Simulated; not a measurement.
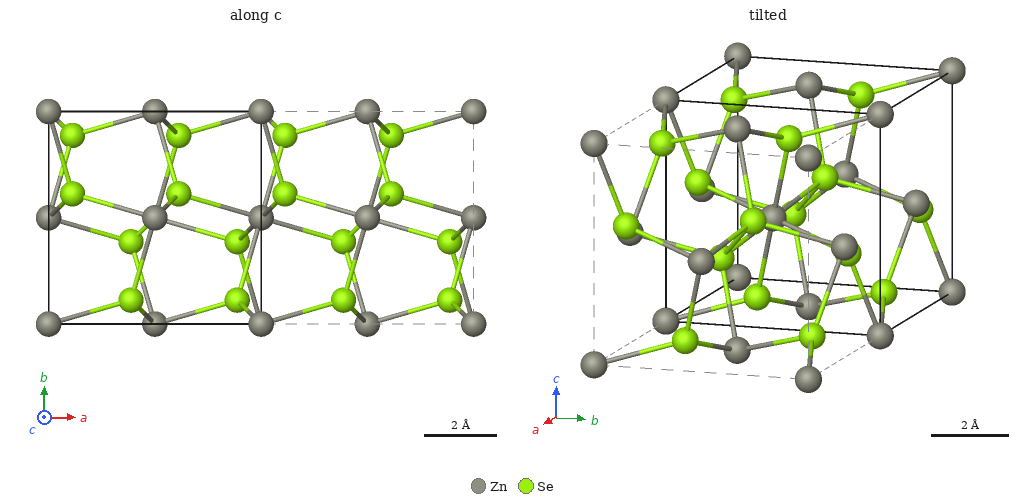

A ball-and-stick rendering, viewed along the c axis and slightly off an axis. The conventional unit cell (solid box) is repeated to 2×1×1 cells.

ZnSe2, space group Pa-3 (No. 205), a = 5.91 Å, b = 5.91 Å, c = 5.91 Å, α = 90.00°, β = 90.00°, γ = 90.00°.

Electronic-structure method: DFT r2SCAN, scalar-relativistic, plane waves, PAW. Parameters: plane waves up to 500 eV, 6×6×6 k-points, Gaussian smearing of 0.02 eV, no spin polarisation.

**Does it come out as a metal, or with a gap?**

A semiconductor at this level, with a gap of 0.55 eV.

**Is the cell compressed or stretched against its equilibrium volume?**

The computed pressure is 20.1 GPa (compressed: it would expand).

Provenance: a structure listed in the Materials Project. Earlier steps of the study, as a rule a relaxation of our own, may have changed the cell and positions, so they can lie some per cent off the listed ones. It was run through an electronic-structure code as a DFT input.

At this level of theory the run's own cell isn't at rest (compressed, at 20 GPa), so its distances can differ from those at equilibrium, the more so the softer the solid.

The run behind this (12 atoms in its input, 2 SCF iterations) took 59 s of wall time on 2 threads of Intel Xeon Platinum 8488C (Sapphire Rapids), with a peak memory of 1.2 GiB. Command: `dft run input.yaml --threads 2 --pin off --max-ram 5120MiB --backend cpu --events-out ev --progress --plain --runs-dir out`. The host was shared with other jobs. The program was a development build.
